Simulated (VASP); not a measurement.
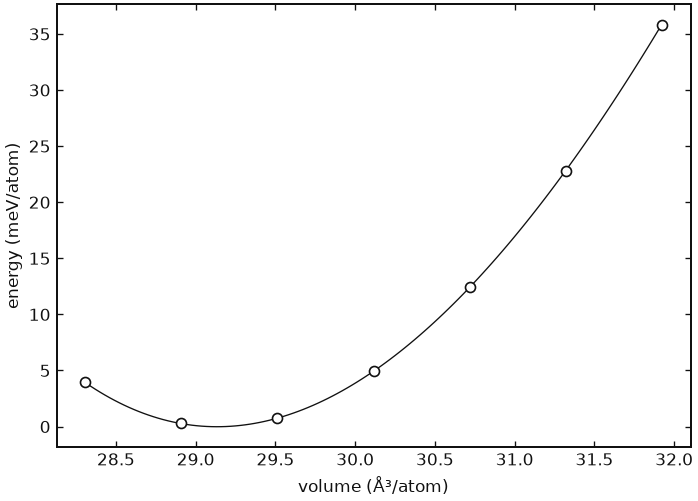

The picture above shows the energy against volume for TlBiSe₂, space group R-3m (No. 166).

Starting cell:
```yaml
crystal:
  lattice:
    - [2.14116, 1.23620, 7.58498]
    - [-2.14116, 1.23620, 7.58498]
    - [0.00000, -2.47240, 7.58498]
  atoms:
    - { symbol: Bi, position: [0.00000, 0.00000, 0.00000] }
    - { symbol: Tl, position: [0.50000, 0.50000, 0.50000] }
    - { symbol: Se, position: [0.26120, 0.26120, 0.26120] }
    - { symbol: Se, position: [0.73880, 0.73880, 0.73880] }
```

Computed with VASP 6.6.1: plane-wave DFT, no spin polarisation; energies at scaled volumes of the given cell, shape and fractions fixed, counted from the fit's minimum, third-order Birch-Murnaghan fit. Level: PBEsol.

k mesh 7×7×7; occupations Fermi–Dirac; smearing width 0.05 eV; potentials VASP PAW PBE potentials, recommended; wave cutoff 520 eV.

From this curve and the settings, what does the calculation give for the pressure at the same points?

The pressure falls from 1.51 GPa at volume 28.31 Å³/atom to −3.83 GPa at 31.92 Å³/atom, and changes sign near 29.11 Å³/atom.

```
volume (Å³/atom)  pressure (GPa)
           28.31            1.51
           28.91            0.35
           29.51           -0.69
           30.12           -1.61
           30.72           -2.44
           31.32           -3.17
           31.92           -3.83
```

Caveats: spin-orbit coupling left out, heavy elements; the atomic fractions, and in a volume scan the shape, are frozen while scaling, which makes layered, chain and framework solids too stiff.

Wall time of the runs with 4 atoms in the input: PBEsol equation of state (7 runs), 3.1 to 24 min each; PBEsol single point, 3.5 min. They ran on one MPI rank of Intel Xeon 6975P-C (Granite Rapids). Launch command: `mpirun -np 1 vasp_std > vasp.out`. This isn't a like-for-like benchmark. The hosts were shared with other jobs.
